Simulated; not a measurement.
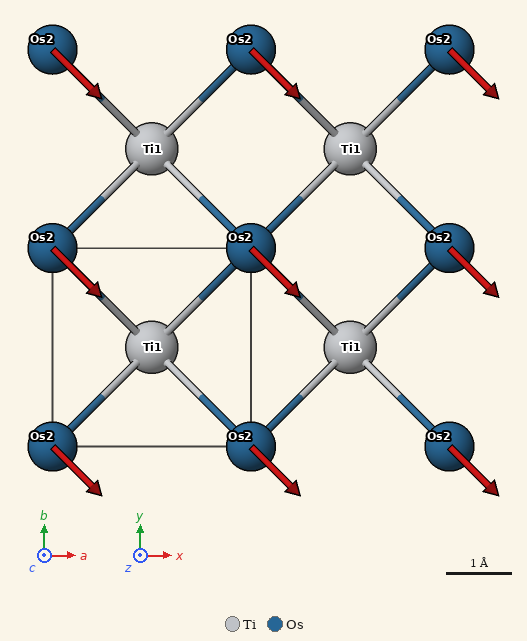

Energy scan for crystalline TiOs (Pm-3m), in which the whole Os sublattice is shifted rigidly, along Cartesian [1 -1 0], all else fixed. The picture shows the reference cell. The red arrows give the direction of positive displacement. A ball-and-stick model of the cell of the calculation, repeated 2 × 2 × 2 with one cell outlined, seen along the c axis.

These are results of an electronic-structure code, DFT PBEsol, scalar-relativistic, plane waves, PAW, not measurements. Set-up: plane-wave cutoff 420 eV; k-point mesh 16 × 16 × 16; occupations gaussian; smearing width 0.15 eV; no spin polarisation. Energies (free energies at the smearing named) are counted from the cell as listed in its source, which wasn't relaxed.

```
Ti Os
1.0
     3.08000    0.00000    0.00000
     0.00000    3.08000    0.00000
     0.00000    0.00000    3.08000
Ti Os
1 1
Cartesian
  1.5400 1.5400 1.5400
  0.0000 0.0000 0.0000
```

Predict the energy profile (the displacement: −0.200, −0.150, −0.100, −0.050, 0.000, 0.050, 0.100, 0.150, 0.175, 0.200 Å).

Answer.
```
displacement (Å)  ΔE (meV/cell)
          −0.200          145.2
          −0.150           80.7
          −0.100           35.5
          −0.050            8.8
           0.000            0.0
           0.050            8.8
           0.100           35.5
           0.150           80.7
           0.175          110.5
           0.200          145.2
```

Points that are alike by symmetry were computed once.

The lowest computed point lies at the displacement 0.00 Å (0.0 meV/cell). At the ends of the scan the energy is 145.2 meV/cell (−0.20 Å) and 145.2 meV/cell (0.20 Å). A fit over the points gives a curvature at zero of about 7.1 eV/Å² per cell. The well is symmetric. At the highest point the shortest interatomic distance is 2.51 Å, against 2.67 Å in the reference. The distortion takes the space group from Pm-3m to Amm2.

Time and hardware: 6 of the runs behind this (PBEsol single point; inputs of 2 atoms) took 6.1 to 10 s of wall time each (median 9.8 s), on one thread of Arm Neoverse V1 (where recorded). Some hosts were shared, so the times are rough. The program was a development build.
